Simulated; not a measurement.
# TiO$_{2}$: one change and its effect

System: TiO$_{2}$ (R-3m, 3 atoms in the cell).
Method of the first run: Kohn-Sham DFT of a periodic cell, HSE06 form with a typed share of exact exchange, built-in PAW, no spin polarisation.

The structure derives from a Materials Project entry. Text and figures count atoms from 1; the logs count them from 0 in places.

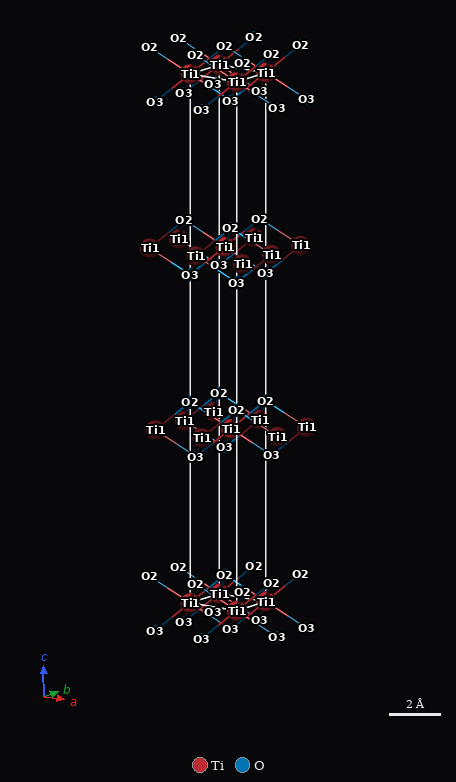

Figure 1. The input geometry (ball-and-stick view of the cell 3 times as large as that of the calculation, set on its symmetry axes, seen slightly off an axis; neighbours outside the cell are drawn fainter; atoms are numbered from 1 in the order of the input). Near neighbours in the crystal (not all of them lie inside the picture): Ti has 6 O at 1.98 Å; O has 3 Ti at 1.98 Å.

## Input, the first run
```yaml
crystal:
  lattice:
    - [1.4973312015, 0.8644845722, 6.9815443949]
    - [-1.4973312015, 0.8644845722, 6.9815443949]
    - [0.0, -1.7289691445, 6.9815443949]
  atoms:
    - { symbol: Ti, position: [0.0, 0.0, 0.0] }
    - { symbol: O, position: [0.379533, 0.379533, 0.379533] }
    - { symbol: O, position: [0.620467, 0.620467, 0.620467] }
hamiltonian:
  xc: { exchange: pbe, correlation: pbe, exx: { coeff: 0.25, omega: 0.6 } }
  pseudopotentials: { kind: paw }
kpoints:
  mp_grid: { grid: [5, 5, 5] }
scf:
  occupations: { method: fermi_dirac, width: 0.05 }
output:
  forces: true
  stress: true
  eigenvalues: true
```

Launched with:
```bash
dft run input.yaml --threads 2 --pin off --max-ram 5632MiB --backend cpu --events-out ev --progress --plain --runs-dir out
```

Hardware: 2 threads of Arm Neoverse V2, 24 GiB of memory available, shared host.

## Output, shortened to warnings, some set-up lines, iterations and results (the first run)
```
Warning: output.stress: scf.convergence.dr2_threshold = 1e-7 eV (the SCF's general default) is looser than the 3e-10 eV advised for a printed stress (1e-10 eV for each atom of the cell: 3). What an SCF threshold leaves in a stress goes as its square root, and in the free energy as the threshold itself, and one threshold admits the most on a small cell: of the crystals measured, under no hybrid …
Warning: output.stress: scf.exx.energy_threshold = 1e-6 eV is looser than the 3e-8 eV advised for a stress under a hybrid functional (1e-8 eV for each atom of the cell: 3). Every SCF of the exchange loop can meet its threshold on dr2 while the loop round them stops early: no threshold on dr2 bounds what that leaves in the stress. Set scf.exx.energy_threshold to 3e-8 eV or tighter. The threshold …
Basis set: ecut = 420 eV, 1031 PW (Γ), FFT grids on a1−a3, a2−a3, a3, exchange–correlation on 48×48×100 points (8 copies of the dense FFT grid, shifted against one another)
Symmetry: 12 space group operations
k-points: 19 of 125
Initial density: superposition of atomic densities (neutral atoms: chi_scale 0, normalization atom), corrected by the library's trained network
[...]
SCF iter   1: F=—  HF=-3638.318018 eV  |F-HF|=—  |Δ(HF+E_count)|=         —  Δρ=4.15e-3  dr2=3.15e-3  ethr=1.77e-3  ⟨swp⟩=5.3  Hψ=1244  notcnv=0
SCF iter   2: F=—  HF=-3638.318833 eV  |F-HF|=—  |Δ(HF+E_count)|=   8.15e-4  Δρ=2.60e-3  dr2=2.52e-3  ethr=1.31e-5  ⟨swp⟩=4.3  Hψ=867  notcnv=0  defer=3
SCF iter   3: F=—  HF=-3638.318979 eV  |F-HF|=—  |Δ(HF+E_count)|=   1.46e-4  Δρ=2.31e-3  dr2=2.83e-3  ethr=1.05e-5  ⟨swp⟩=4.7  Hψ=821  notcnv=0  defer=3
SCF iter   4: F=-3638.318549 eV  HF=-3638.318543 eV  |F-HF|=6.47e-6  |Δ(HF+E_count)|=   4.36e-4  Δρ=2.45e-4  dr2=1.13e-5  ethr=4.21e-8  ⟨swp⟩=4.8  Hψ=1449  notcnv=0
SCF 1 stopped early in 4 iterations: F = -3638.318549 eV  dr2 = 1.13e-5
[... 15 lines ...]
SCF iter   7: F=-3637.395350 eV  HF=-3637.395350 eV  |F-HF|=3.82e-10  |Δ(HF+E_count)|=   1.86e-9  Δρ=9.89e-7  dr2=4.48e-10  ethr=1.00e-12  ⟨swp⟩=4.8  Hψ=805  notcnv=0
SCF 3 converged in 7 iterations: F = -3637.395350 eV  dr2 = 4.48e-10
SCF iter   1: F=—  HF=-3637.395350 eV  |F-HF|=—  |Δ(HF+E_count)|=         —  Δρ=4.27e-6  dr2=1.21e-8  ethr=3.42e-10  ⟨swp⟩=6.2  Hψ=814  notcnv=0
SCF iter   2: F=-3637.395350 eV  HF=-3637.395350 eV  |F-HF|=4.05e-11  |Δ(HF+E_count)|=   2.63e-9  Δρ=4.05e-7  dr2=3.73e-10  ethr=4.94e-11  ⟨swp⟩=3.7  Hψ=570  notcnv=0
SCF 4 converged in 2 iterations: F = -3637.395350 eV  dr2 = 3.73e-10
  Residual-converged pass: ⟨swp⟩=4.0  Hψ=852  notcnv=0  max |occ|·‖R‖ = 4.3e-7 eV (tolerance 4.4e-7 eV)  dr2=3.47e-10  dr2_onsite=9.52e-12  max |Δocc| = 3.3e-25
hybrid outer 3: dexx = +1.302e-9 eV, tail = 7.73e-10 eV, Δε = 1.24e-4 eV (about 2.79e-5 eV left of the loop's levels), ΔF = 1.18e-4 eV/Å (tail 5.39e-4)
hybrid SCF converged: 3 outer / 17 inner (+4 warm-up), last move |dexx| = 1.30e-9 eV, tail = 7.73e-10 eV
Stability not checked: this state was not tested for a lower state beside it, because the functional holds exact exchange (a hybrid, or Hartree-Fock), whose exchange loop this test does not read (fock_operator; see scf.lower_state_search)
Free energy (F): -3637.395350 eV
Frozen-core exchange: fock
Harris-Foulkes:  -3637.395350 eV  (|F-HF|=4.09e-11)
Internal energy: -3637.395350 eV  (E = F + TS)
E sigma→0 (E₀):  -3637.395350 eV
Fermi energy:    2.517930 eV
--- Per-component energies (eV) ---
  E_band       = -407.204830
  E_kinetic    = 623.063283
  E_local      = -4069.651961  (includes V_loc(G=0)·N_el)
  E_nonlocal   = 93.445348
  E_hartree    = 1764.207345
  E_xc         = -210.225779
  E_vxc        = -261.097073  (∫ρ·V_xc dr)
  E_exx        = -61.452898  (= α·E_x^exact, valence–valence)
  E_paw        = -1333.549381  (= ΣΔE_a)
  E_vpaw       = -198.478407  (= ΣTr[D̂ρ^β])
  E_aug_tail   = 0.005074  (compensation charges beyond the density's cutoff)
  E_ewald      = -443.014804
  E_core_change = -0.221574  (= ΣΔE_core)
  E_smearing   = -0.000000  (= −TS)
  E_closure    = -0.000003  (closes the sum)
  Σ components = -3637.395350   (vs F -3637.395350, Δ=0.00e0)
--- Forces (eV/Å), atoms counted from 1 ---
  atom   1  Ti     0.00000000     0.00000000     0.00000000
  atom   2  O      0.00000000     0.00000000    -0.59269644
  atom   3  O      0.00000000    -0.00000000     0.59269644
  max |Σ_I F_I| component: 1.11e-16 eV/Å
--- Stress (GPa, compression-positive) ---
       -4.364654       0.000000       0.000000
        0.000000      -4.364654      -0.000000
        0.000000      -0.000000      -3.415041
  P = ⅓ Tr σ = -4.0481 GPa (-40.481 kbar)
```

The second run used a changed input.

## The two runs side by side

| quantity | the first run | the second run |
| --- | --- | --- |
| outcome | converged | converged |
| free energy per atom (eV) | −1212.4651 | −1212.4752 |
| gap on the mesh (eV) | 3.54 | 3.86 |
| pressure (GPa) | −4.05 | −4.65 |
| largest force (eV/Å) | 0.593 | 0.677 |
| SCF iterations | 21 | 21 |
| irreducible k-points | 19 | 19 |
| plane waves at Γ | 1031 | 1031 |
| wall time (shared host) | 25 s | 24 s |

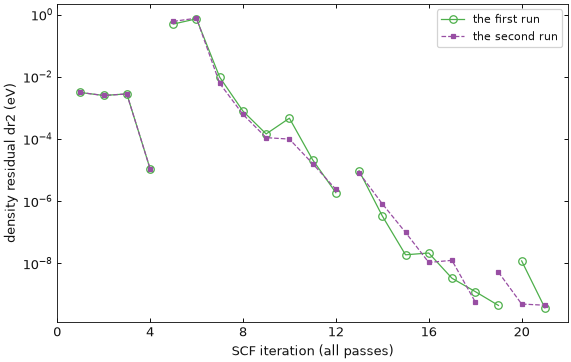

Figure 2. Convergence of the two runs: density residual dr2 against the SCF iteration. A break in a curve parts two SCF passes. The first run takes 21 iterations in all, and the second run takes 21.

Which change of the input explains these differences?

The change (lines with − go, lines with + come):
```diff
-  xc: { exchange: pbe, correlation: pbe, exx: { coeff: 0.25, omega: 0.6 } }
+  xc: { exchange: pbe, correlation: pbe, exx: { coeff: 0.25, omega: 0.4 } }
```

The total energies belong to different methods, so their difference says nothing on which is more stable or more accurate. The gap on the mesh goes from 3.54 to 3.86 eV. The pressure goes from −4.05 to −4.65 GPa. The largest force goes from 0.593 to 0.677 eV/Å. The number of SCF iterations is the same.

## Output, shortened to warnings, some set-up lines, iterations and results (the second run)
```
Warning: output.stress: scf.convergence.dr2_threshold = 1e-7 eV (the SCF's general default) is looser than the 3e-10 eV advised for a printed stress (1e-10 eV for each atom of the cell: 3). What an SCF threshold leaves in a stress goes as its square root, and in the free energy as the threshold itself, and one threshold admits the most on a small cell: of the crystals measured, under no hybrid …
Warning: output.stress: scf.exx.energy_threshold = 1e-6 eV is looser than the 3e-8 eV advised for a stress under a hybrid functional (1e-8 eV for each atom of the cell: 3). Every SCF of the exchange loop can meet its threshold on dr2 while the loop round them stops early: no threshold on dr2 bounds what that leaves in the stress. Set scf.exx.energy_threshold to 3e-8 eV or tighter. The threshold …
Basis set: ecut = 420 eV, 1031 PW (Γ), FFT grids on a1−a3, a2−a3, a3, exchange–correlation on 48×48×100 points (8 copies of the dense FFT grid, shifted against one another)
Symmetry: 12 space group operations
k-points: 19 of 125
Initial density: superposition of atomic densities (neutral atoms: chi_scale 0, normalization atom), corrected by the library's trained network
[...]
SCF iter   1: F=—  HF=-3638.318663 eV  |F-HF|=—  |Δ(HF+E_count)|=         —  Δρ=4.15e-3  dr2=3.15e-3  ethr=1.77e-3  ⟨swp⟩=5.3  Hψ=1244  notcnv=0
SCF iter   2: F=—  HF=-3638.319479 eV  |F-HF|=—  |Δ(HF+E_count)|=   8.15e-4  Δρ=2.61e-3  dr2=2.52e-3  ethr=1.31e-5  ⟨swp⟩=4.3  Hψ=867  notcnv=0  defer=3
SCF iter   3: F=—  HF=-3638.319623 eV  |F-HF|=—  |Δ(HF+E_count)|=   1.45e-4  Δρ=2.31e-3  dr2=2.82e-3  ethr=1.05e-5  ⟨swp⟩=4.7  Hψ=821  notcnv=0  defer=3
SCF iter   4: F=-3638.319194 eV  HF=-3638.319187 eV  |F-HF|=6.48e-6  |Δ(HF+E_count)|=   4.36e-4  Δρ=2.45e-4  dr2=1.13e-5  ethr=4.21e-8  ⟨swp⟩=4.8  Hψ=1449  notcnv=0
SCF 1 stopped early in 4 iterations: F = -3638.319194 eV  dr2 = 1.13e-5
[... 15 lines ...]
SCF 3 converged in 6 iterations: F = -3637.425628 eV  dr2 = 5.86e-10
SCF iter   1: F=—  HF=-3637.425628 eV  |F-HF|=—  |Δ(HF+E_count)|=         —  Δρ=2.85e-6  dr2=5.26e-9  ethr=4.34e-10  ⟨swp⟩=6.2  Hψ=800  notcnv=0
SCF iter   2: F=—  HF=-3637.425628 eV  |F-HF|=—  |Δ(HF+E_count)|=   1.13e-9  Δρ=7.47e-7  dr2=4.96e-10  ethr=2.09e-11  ⟨swp⟩=3.8  Hψ=602  notcnv=0
SCF iter   3: F=-3637.425628 eV  HF=-3637.425628 eV  |F-HF|=3.27e-10  |Δ(HF+E_count)|=   2.84e-9  Δρ=7.44e-7  dr2=4.54e-10  ethr=1.00e-12  ⟨swp⟩=5.1  Hψ=821  notcnv=0
SCF 4 converged in 3 iterations: F = -3637.425628 eV  dr2 = 4.54e-10
  Residual-converged pass: ⟨swp⟩=2.6  Hψ=544  notcnv=0  max |occ|·‖R‖ = 4.3e-7 eV (tolerance 4.5e-7 eV)  dr2=4.53e-10  dr2_onsite=2.86e-11  max |Δocc| = 2.2e-25
hybrid outer 3: dexx = +3.099e-9 eV, tail = 9.85e-10 eV, Δε = 8.83e-5 eV (about 1.76e-5 eV left of the loop's levels), ΔF = 2.02e-4 eV/Å (tail 4.10e-4)
hybrid SCF converged: 3 outer / 17 inner (+4 warm-up), last move |dexx| = 3.10e-9 eV, tail = 9.85e-10 eV
Stability not checked: this state was not tested for a lower state beside it, because the functional holds exact exchange (a hybrid, or Hartree-Fock), whose exchange loop this test does not read (fock_operator; see scf.lower_state_search)
Free energy (F): -3637.425628 eV
Frozen-core exchange: fock
Harris-Foulkes:  -3637.425628 eV  (|F-HF|=3.27e-10)
Internal energy: -3637.425628 eV  (E = F + TS)
E sigma→0 (E₀):  -3637.425628 eV
Fermi energy:    2.468547 eV
--- Per-component energies (eV) ---
  E_band       = -416.063262
  E_kinetic    = 622.984491
  E_local      = -4068.034361  (includes V_loc(G=0)·N_el)
  E_nonlocal   = 92.983891
  E_hartree    = 1763.020560
  E_xc         = -204.387939
  E_vxc        = -254.961119  (∫ρ·V_xc dr)
  E_exx        = -69.577274  (= α·E_x^exact, valence–valence)
  E_paw        = -1331.181725  (= ΣΔE_a)
  E_vpaw       = -195.928480  (= ΣTr[D̂ρ^β])
  E_aug_tail   = 0.005082  (compensation charges beyond the density's cutoff)
  E_ewald      = -443.014804
  E_core_change = -0.223548  (= ΣΔE_core)
  E_smearing   = -0.000000  (= −TS)
  E_closure    = 0.000000  (closes the sum)
  Σ components = -3637.425628   (vs F -3637.425628, Δ=4.55e-13)
--- Forces (eV/Å), atoms counted from 1 ---
  atom   1  Ti    -0.00000000     0.00000000     0.00000000
  atom   2  O      0.00000000     0.00000000    -0.67659829
  atom   3  O      0.00000000    -0.00000000     0.67659829
  max |Σ_I F_I| component: 8.22e-33 eV/Å
--- Stress (GPa, compression-positive) ---
       -5.034885       0.000000       0.000000
        0.000000      -5.034885      -0.000000
        0.000000      -0.000000      -3.893645
  P = ⅓ Tr σ = -4.6545 GPa (-46.545 kbar)
```

For both runs: Warnings: the exchange loop's threshold is looser than advised for the stress; the SCF threshold is looser than advised for the printed stress.
